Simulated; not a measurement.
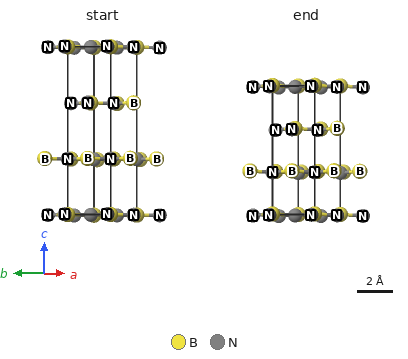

The structure of crystalline BN (set up in R3m) before (left) and after (right) a relaxation, at one scale.

A ball-and-stick model of the conventional cell (3 times the calculation's cell), seen from a free direction. Lengths and directions refer to the drawn axes.

Case: relaxed at 30 GPa.

Level of theory: DFT LDA, scalar-relativistic, plane waves, PAW. (plane-wave cutoff 420 eV; k-point mesh 12 × 12 × 12; occupations fixed; target pressure 30 GPa; no spin polarisation; cell and atoms relaxed; force threshold 0.001 eV/Å; at most 60 steps)

What changed between the two?

Answer. The largest moves relative to the cell, 0.037 Å, are those of B and N atoms. Largest moves by element: B 0.037 Å, N 0.037 Å. Cell: a = b 2.489 → 2.447 Å (−1.7 %), c 9.672 → 7.412 Å (−23.4 %). Volume −25.9 %. Among the contacts that change: B–N 1.437 → 1.415 Å. The space group stays R3m (No. 160). The energy rises by 147 meV per atom in 9 accepted moves (12 points after the start). With the target pressure of 30 GPa, the enthalpy E + pV changes by −272 meV per atom. Pressure: 0.00 GPa at the start and 30.00 GPa at the end. At 3 points the geometry stayed and the basis and grid were re-selected for the new cell (energy shift of 3.2 meV per atom at most each time).

The LDA cell relaxation behind this (2 atoms in its input) took 93 s on one thread of AMD EPYC (Zen 3), with a peak memory of 0.34 GiB. Launch command: `dft run input.yaml --threads 1 --pin off --max-ram 3072MiB --backend cpu --events-out ev --progress --plain --runs-dir out`. The host was shared, so the time is rough. The program was a development build.
